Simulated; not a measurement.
CaNi$_{2}$Ge$_{2}$. A set of calculations on one system.

Space group I4/mmm; the calculation finds a residual pressure of about 3 GPa at this fixed cell; computed without spin polarisation. The cell comes from a database of computed structures, not from a measurement.

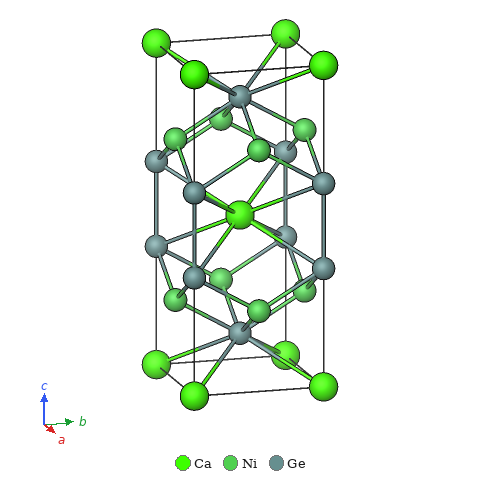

The conventional cell.

Input file:

```
crystal:
  lattice:
    - [0.0, -4.0528707042, 0.0]
    - [4.0528707042, 0.0, 0.0]
    - [-2.0264353521, 2.0264353521, 4.9885328284]
  atoms:
    - { symbol: Ca, position: [0.0, 0.0, 0.0] }
    - { symbol: Ni, position: [0.75, 0.25, 0.5] }
    - { symbol: Ni, position: [0.25, 0.75, 0.5] }
    - { symbol: Ge, position: [0.3679781, 0.3679781, 0.7359562] }
    - { symbol: Ge, position: [0.6320219, 0.6320219, 0.2640438] }
basis:
  ecutwfc: 420
  fft_grid_basis: typed
kpoints:
  mp_grid: { grid: [10, 10, 10] }
hamiltonian:
  xc: pbe
  pseudopotentials: { kind: paw }
scf:
  occupations: { method: gaussian, width: 0.05 }
output:
  forces: true
  stress: true
  eigenvalues: true
  bader: true
  write_density: true
  volumetric_format: npy
  elf: true
```

Command:

```sh
dft run input.yaml --threads 2 --pin off --max-ram 4096MiB --backend cpu --events-out ev --progress --plain --runs-dir out
```

The picture shows the conventional cell (a = 4.05 Å, b = 4.05 Å, c = 9.98 Å, α = 90.00°, β = 90.00°, γ = 90.00°).

All numbers below come from DFT PBE, scalar-relativistic, plane waves, PAW.

Core electrons are frozen (PAW), so the maps are meaningful between the atoms, not at the nuclei.

### 1. Bonding charge

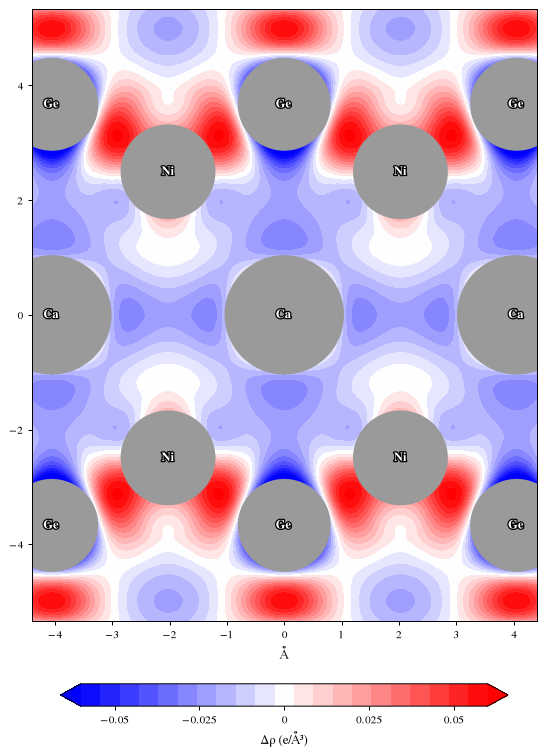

Deformation density (self-consistent density less superposed neutral spherical atoms): a map on the (010) plane of the conventional cell, with grey discs over the atomic cores. Cores are masked to 1.0 Å (Ca), 0.8 Å (Ni) and 0.8 Å (Ge).

Question: What does the deformation density say about the bonding?

Answer: Ge–Ni (2.34 Å): Δρ is +0.06 e/Å³ at the midpoint. Ge–Ge (2.63 Å): Δρ is +0.06 e/Å³ at the midpoint. Ni–Ni (2.87 Å): Δρ is +0.012 e/Å³ at the midpoint (this contact isn't in the plane drawn). Ca–Ge (3.15 Å): Δρ is −0.007 e/Å³ at the midpoint (this contact isn't in the plane drawn). Over the whole cell, outside the masked cores, the largest gain, 0.06 e/Å³, lies 1.1 Å from a nickel nucleus and 1.3 Å from a germanium one, and the largest loss lies at the edge of the masked core of Ge. In all about 0.15 e an atom is rearranged against the free atoms. Bader charges: Ca +1.35, Ni −0.32 and Ge −0.36 e. Among metals such charges hang on how the charge between the atoms is shared out.

### 2. States by energy

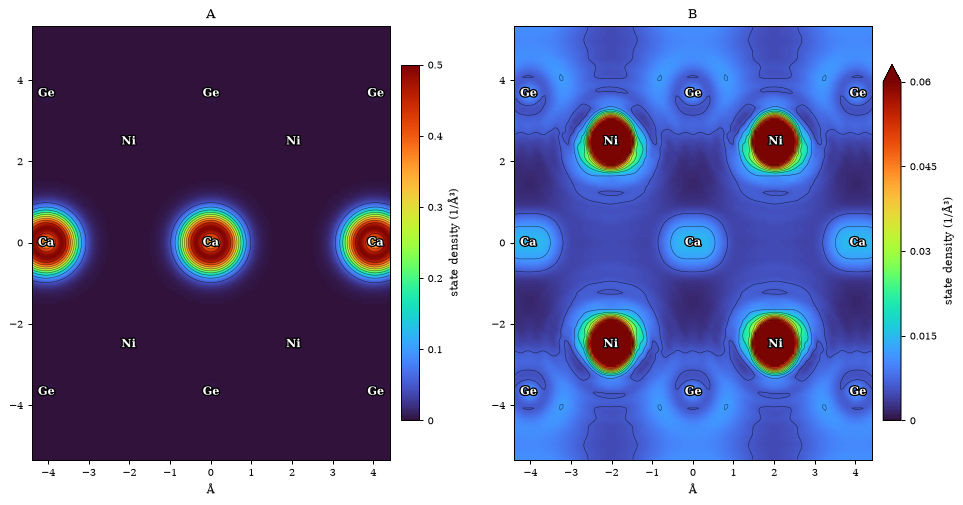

CaNi$_{2}$Ge$_{2}$: densities of the states in two energy windows, on the (010) plane of the conventional cell.

Question: The windows, about the Fermi level, are −21.73 to −21.54 eV and −0.25 to +0.25 eV. Which panel shows which?

Answer: Panel A: −21.73 to −21.54 eV, a separate group of bands (semicore or deep states), mainly Ca 3p (over 95 %).
Panel B: −0.25 to +0.25 eV, the states at the Fermi level, mainly Ni 3d (55 %) and Ge 4p (40 %).
The characters are Löwdin shares on a minimal set of atomic orbitals.

### 3. Taking out a sublattice

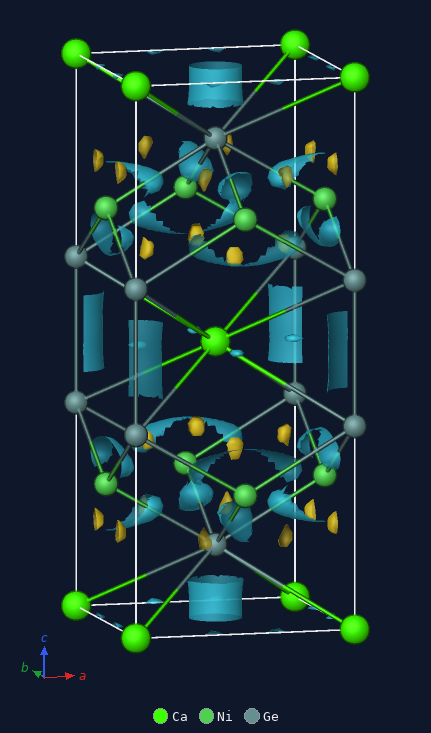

Density of the crystal less the densities of its Ca sublattice and of the rest (Ni and Ge), each computed alone with the atoms in place (the rest with spin, the Ca sublattice without): yellow surfaces at +0.02 and cyan ones at −0.02 e/Å³, in the conventional cell seen slightly off an axis (the regions close to the nuclei are left out). Cores are masked to 1.0 Å (Ca), 0.8 Å (Ni) and 0.8 Å (Ge).

Question: What does the difference density show?

Answer: Over the whole cell, outside the masked cores, the largest gain, 0.02 e/Å³, lies 1.0 Å from a nickel nucleus, and the largest loss lies at the edge of the masked core of Ge.
About 0.5 e is rearranged for each Ca atom.
By Bader's partition Ca carries +1.35 e, so it gives electrons to the rest. Among metals such charges hang on how the charge between the atoms is shared out.

Question: What is E(crystal) − E(Ca sublattice) − E(rest) for each Ca atom?

Answer: E(crystal) − E(Ca sublattice) − E(rest) is −3.9 eV for each Ca atom (negative: bound). The references are the frozen sublattices, not the elements, so this isn't a formation energy. A moment in a sublattice run without spin would make it less negative.

### 4. Moving an atom

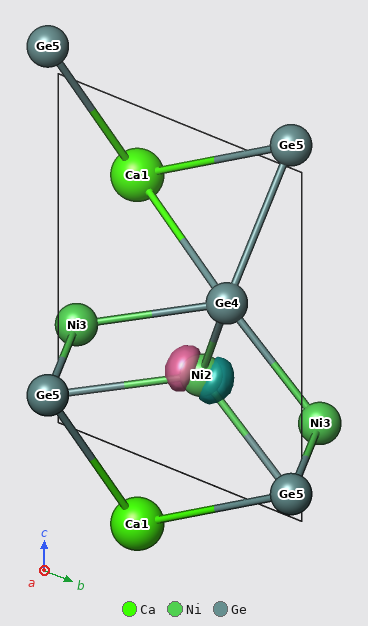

CaNi$_{2}$Ge$_{2}$: one atom of the 5-atom cell (and its periodic copies) was moved a little. Density after less density before, teal at +2 and pink at −2 e/Å³, seen along the a axis; cell a = 4.05 Å, b = 4.05 Å, c = 5.75 Å, α = 110.62°, β = 110.62°, γ = 90.00°. The lobes lie largely inside the PAW sphere, where the density is a smoothed one.

Question: Find the displaced atom and its direction.

Answer: Ni2 moved towards the teal lobe, to the right in the picture. In the run the shift was 0.05 Å along [0 1 0] in the axes of the cell drawn.

Question: How much does the computed force on the atom change?

Answer: The force on it changes by 0.41 eV/Å along the move, against it: a stiffness of about 8.2 eV/Å² for this sublattice shift.

Timing: 5 timed runs behind this took 7.2 s to 2.4 min of wall time each (median 63 s), on 2 threads of Arm Neoverse N1. The hosts were shared with other jobs. The program was a development build.
